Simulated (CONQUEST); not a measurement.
# KBr: 7 runs along one coordinate

System: KBr (Fm-3m, 4 atoms in the cell).
Method: Kohn-Sham DFT of a periodic cell, PBEsol, PseudoDojo NC PBEsol, no spin polarisation (CONQUEST 1.3).

The 7 runs differ only in the geometry, by an even scaling of the cell at fixed fractional positions. The structure derives from an entry of the Crystallography Open Database.

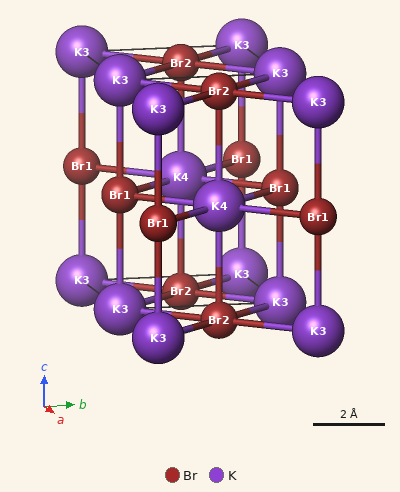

Figure 1. The structure of run 4 (ball-and-stick view of the cell of the calculation, repeated 2 × 1 × 1, seen slightly off an axis; atoms are numbered from 1 in the order of the input).

**Input of run 4**
```
IO.Title KBr
IO.Coordinates coords.dat
IO.FractionalAtomicCoords T
IO.Iprint 2
IO.Iprint_init 1
General.NumberOfSpecies 2
General.PseudopotentialType hamann
AtomMove.TypeOfRun static
AtomMove.FullStress T
Grid.PointsAlongX 48
Grid.PointsAlongY 48
Grid.PointsAlongZ 64
DM.SolutionMethod diagon
Diag.MPMesh T
Diag.GammaCentred T
Diag.MPMeshX 6
Diag.MPMeshY 6
Diag.MPMeshZ 4
Diag.kT 0.00183747
minE.SCTolerance 1e-6
SC.MaxIters 100
IO.AtomChargeOutput T
%block ChemicalSpeciesLabel
1 79.900 Br
2 39.100 K
%endblock
```

Command:
```bash
OMP_NUM_THREADS=1 Conquest
```

Lattice vectors (Å) and fractional positions of run 4:
```
   4.666905    0.000000    0.000000
   0.000000    4.666905    0.000000
   0.000000    0.000000    6.600000
Br  0.000000  0.000000  0.500000
Br  0.500000  0.500000  0.000000
K   0.000000  0.000000  0.000000
K   0.500000  0.500000  0.500000
```

Run 2 has the same physical settings and fractional positions; its lattice vectors (Å) are:
```
   4.603831    0.000000    0.000000
   0.000000    4.603831    0.000000
   0.000000    0.000000    6.510800
```

**Results, with one run withheld**

| run | volume per atom (Å³) | free energy per atom, from the lowest run given (meV) | pressure (GPa) | gap on the mesh (eV) |
| --- | --- | --- | --- | --- |
| 1 | 33.781 | 2.38 | 0.60 | 4.57 |
| 2 | 34.500 | ? | ? | ? |
| 3 | 35.218 | 0.00 | −0.01 | 4.45 |
| 4 | 35.937 | 0.57 | −0.26 | 4.39 |
| 5 | 36.656 | 2.85 | −0.82 | 4.33 |
| 6 | 37.374 | 6.88 | −0.97 | 4.28 |
| 7 | 38.093 | 11.41 | −1.04 | 4.23 |

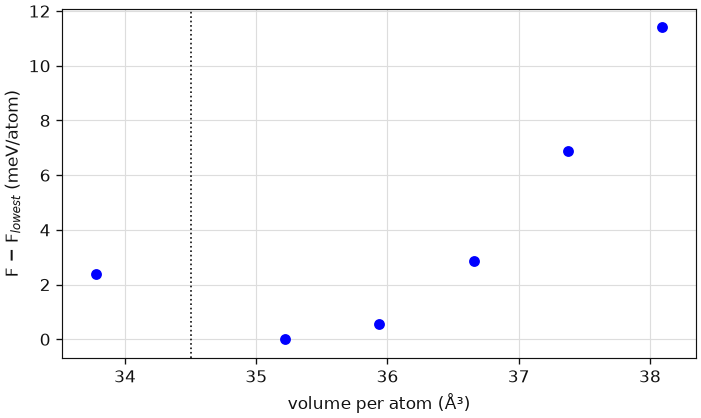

Figure 2. Free energy per atom of the runs given; the dotted line marks run 2.

Fit the runs given and predict run 2.

A cubic polynomial in V^(−2/3) (the Birch–Murnaghan form), fitted to the 6 runs given, misses them by at most 0.27 meV per atom. With x = V^(−2/3) − 0.09150 Å⁻², it reads F = 1.203 − 1612.5 x + 4.8903e+05 x² − 8.682e+06 x³ (meV per atom). At run 2 it gives 0.39 meV per atom, and the run itself gives 0.61. The slope of the fit gives a pressure −dF/dV of 0.28 GPa there, and the run prints 0.25 GPa. The fit has its minimum at 35.130 Å³ per atom, where V d²F/dV² gives 15.6 GPa: the bulk modulus at this level, since symmetry fixes the shape and the positions. The gap on the mesh goes, without turning, from 4.57 eV in run 1 to 4.23 eV in run 7; run 2 has 4.51 eV. These are gaps of this functional on this mesh, which can miss the band edges; they aren't the measured gap.

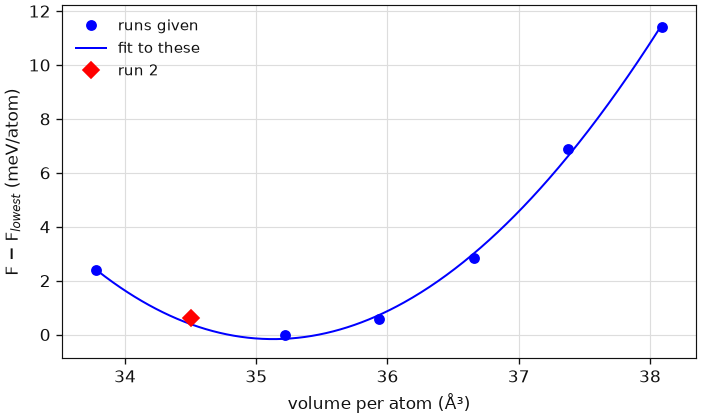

Figure 3. The fit and the withheld run.

**Some lines of the output (run 2)**
```
[...]
      Using Fermi-Dirac smearing
          DFT Total Energy                 :       -91.656296720271513 Ha
          DFT Total Energy                 :       -91.662497741268396 Ha
          DFT Total Energy                 :       -91.662575700630910 Ha
          DFT Total Energy                 :       -91.662593446715135 Ha
          DFT Total Energy                 :       -91.662594079368972 Ha
          DFT Total Energy                 :       -91.662594084011133 Ha
          DFT Total Energy                 :       -91.662594088846419 Ha
      |* DFT total energy        =       -91.662594088846419 Ha
    force: Average pressure:      0.25477833 GPa
```

Notes: With a small basis of atomic orbitals these values can differ much from converged plane-wave results.

Cost: 7 timed runs behind this (PBEsol equation of state) took 94 s to 1.9 min of wall time each (median 97 s), on one thread of AMD EPYC 7R43 (Zen 3). The hosts were shared, so the times are rough.
